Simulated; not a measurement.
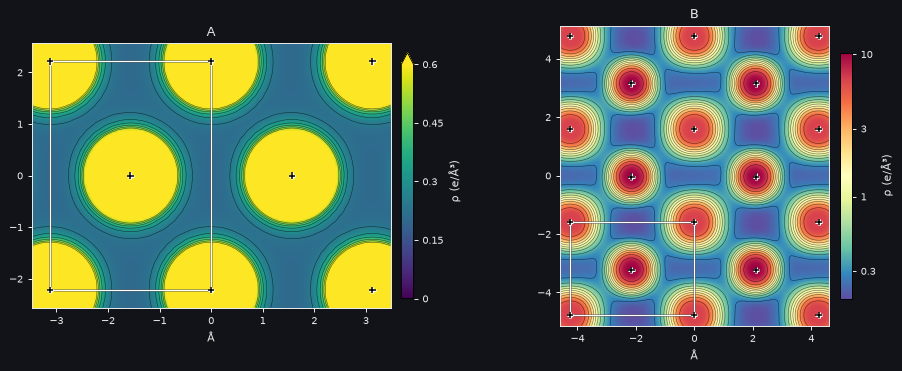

The valence electron density of 2 systems, each on a plane through atoms (crosses mark nuclei in the plane).

Computed with Kohn-Sham DFT of a periodic cell, PBEsol, built-in PAW.

System 1: TiMo, the (11̄0) plane of the conventional cell. Space group P1; a structure from a database of computed crystals, not necessarily the ambient phase; changed on purpose from its base cell (atoms moved at random by about 0.05 A); computed pressure about −7 GPa in this cell.

```yaml
crystal:
  lattice:
    - [1.59357, -2.36042, 0.00000]
    - [1.59357, 2.36042, 0.00000]
    - [0.00000, 0.00000, 4.25072]
  atoms:
    - { symbol: Mo, position: [0.00842, 0.00481, 0.00563] }
    - { symbol: Ti, position: [0.50073, 0.49163, 0.49888] }
```

System 2: Ti, the (101̄) plane of the conventional cell. Space group Im-3m; computed pressure about 10 GPa in this cell.

Q: Which map belongs to which system?

A: Panel A is system 2, Ti: the plane holds Ti. Ti–Ti (2.71 Å): the density is about 0.23 e/Å³ at the midpoint. Panel B is system 1, TiMo: the plane holds Mo and Ti. Ti–Mo (2.61 Å): ρ is about 0.37 e/Å³ halfway.

Wall time of the runs: PBEsol cell relaxation, 2.1 s on 2 threads of Intel Xeon Platinum 8488C (Sapphire Rapids); PBEsol single point (2 atoms), 16 s on one thread of Intel Xeon at 2.3 GHz. The times give a sense of scale, and aren't a controlled comparison. The hosts were shared, and the program was a development build.
